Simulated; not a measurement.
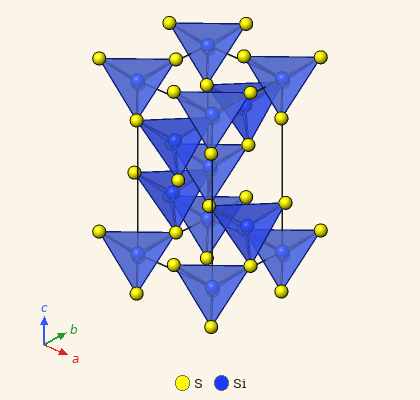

SiS2, space group I-42d (No. 122), a = 4.662 Å, b = 4.662 Å, c = 8.961 Å, α = 90.00°, β = 90.00°, γ = 90.00°. Source: the end point of a relaxation (final pressure about 20 GPa) with DFT, PAW plane waves, r2scan. Forms under 0.4 % of the area are left out. Forms are taken in the Laue class: a face and its opposite count as one form.

### Estimate the growth shape by the BFDH rule (face distance proportional to 1/d, absences counted).

The forms computed, by share of the surface:

```csv
form,faces,d (Å),share of area (%)
{101},8,4.136,99.0
{004},2,2.240,1.0
```

Widths along a, b and c stand as 1.00 : 1.00 : 1.64.

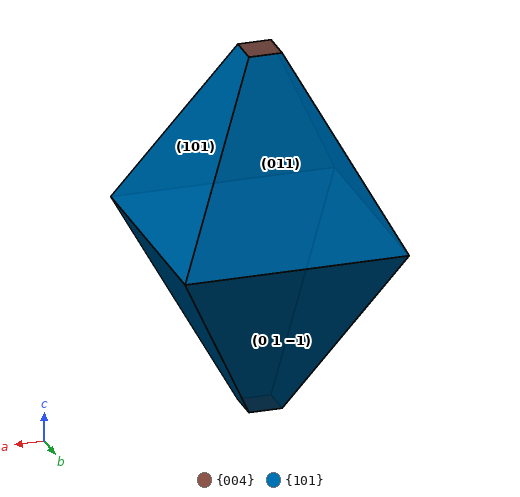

The computed shape, faces indexed. The rule is geometric and ignores bonding and growth conditions.

Timing: the run behind this (6 atoms in its input) needed 2.4 min (wall time) on 2 threads of Arm Neoverse V2. The host was shared with other jobs. The program was a development build.
